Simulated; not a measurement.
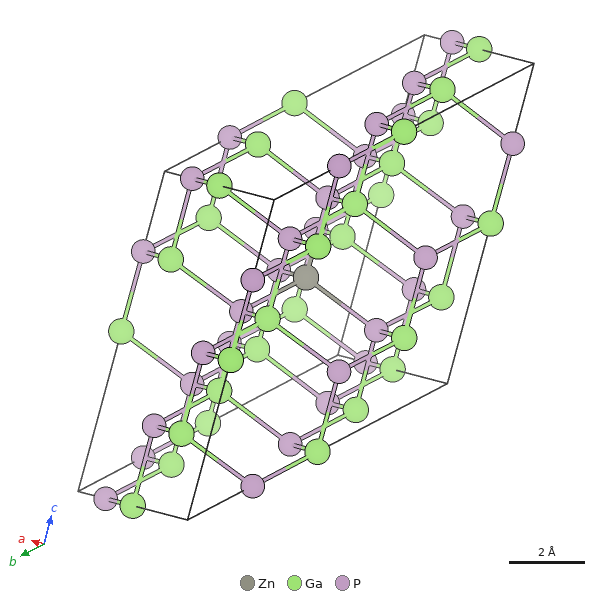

The image is a ball-and-stick drawing of a crystal, viewed from a general direction. Thin lines show the supercell, with boundary atoms drawn in all their periodic places. The host is GaP, in a cell of 32 sites, and the cell carries a charge of -1.

Identify the point defect.

Zinc on a gallium site (a substitutional impurity). It is bonded to four P in a tetrahedral arrangement at about 2.4 Å.

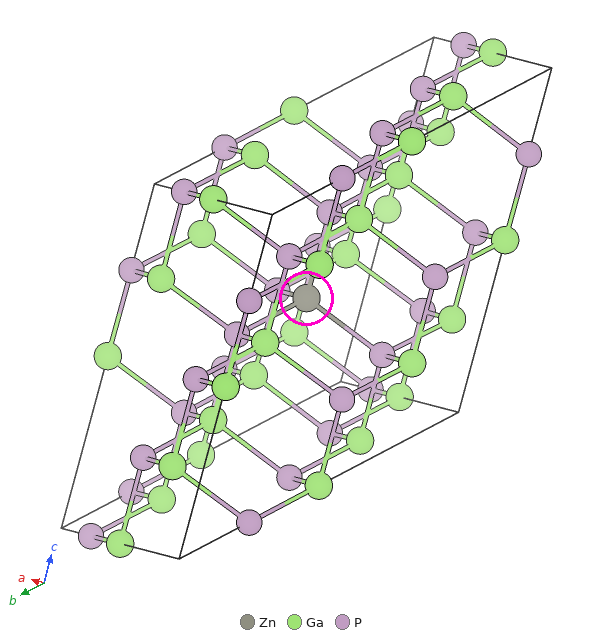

The same cell with a ring at the defect's site.

The atoms were relaxed in the host's cell with DFT PBE, scalar-relativistic, plane waves, PAW.

The PBE relaxation behind this (32 atoms in its input) took 24 s (wall time) on 8 threads of Arm Neoverse V1, with a peak memory of 1.5 GiB. The machine was shared with other jobs. The program was a development build.
